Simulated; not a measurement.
Take the following structure.

```
CELL_PARAMETERS angstrom
3.22337 0.00000 0.00000
0.00000 3.22337 0.00000
0.00000 0.00000 5.90804
ATOMIC_POSITIONS crystal
Sn 0.00000 0.00000 0.00000
Sn 0.50000 0.50000 0.50000
```

What would you see if this were drawn?

The element is tin. It is body-centred tetragonal, space group I4/mmm (No. 139). The cell holds two atoms. The Sn atoms are each bonded to four Sn in a square planar arrangement at 3.22 Å. The contacts within bonding distance build Sn layers parallel to (001).

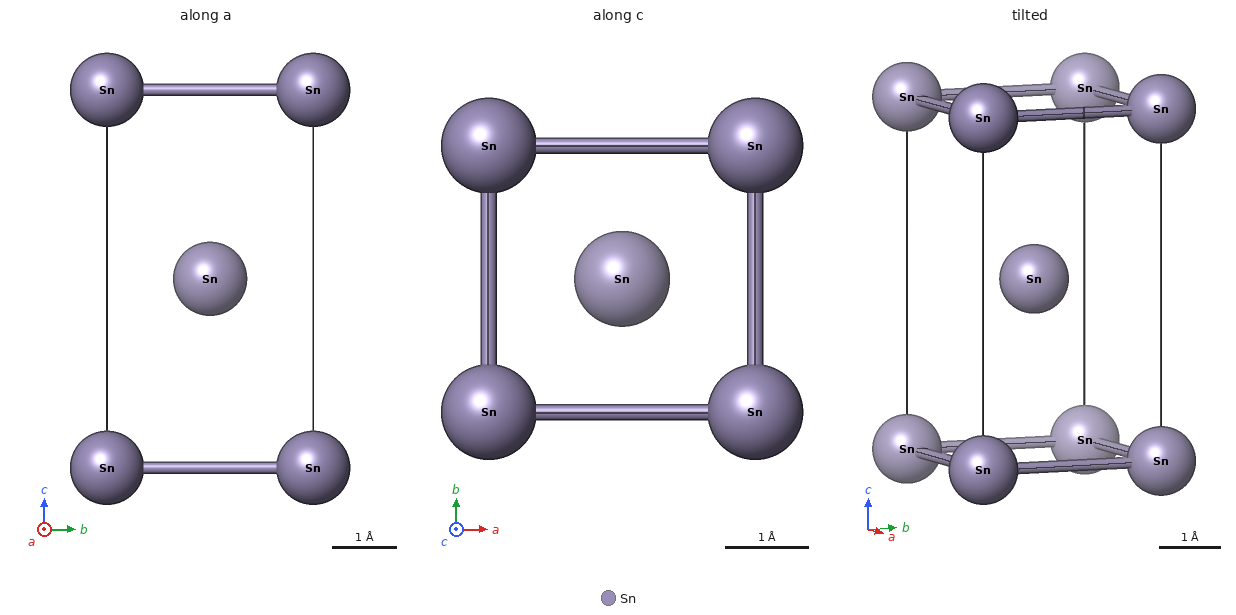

Crystal structure, ball-and-stick style, seen along the a axis, along the c axis and slightly off an axis. Lines trace the edges of the conventional unit cell.

Provenance: a structure as deposited in the Crystallography Open Database. The cell was then strained or its atoms displaced on purpose. It was run through an electronic-structure code as a DFT input.

At this level of theory the cell isn't at rest (stretched, at -5 GPa), so its distances can differ from those at equilibrium, the more so the softer the solid.

Timing: the run behind this took 26 s (wall time) on one thread of Arm Neoverse V1, with a peak memory of 0.56 GiB. The command was `dft run input.yaml --threads 1 --pin off --max-ram 3072MiB --backend cpu --events-out ev --progress --plain --runs-dir out`. The host was shared, so the time is rough. The program was a development build.
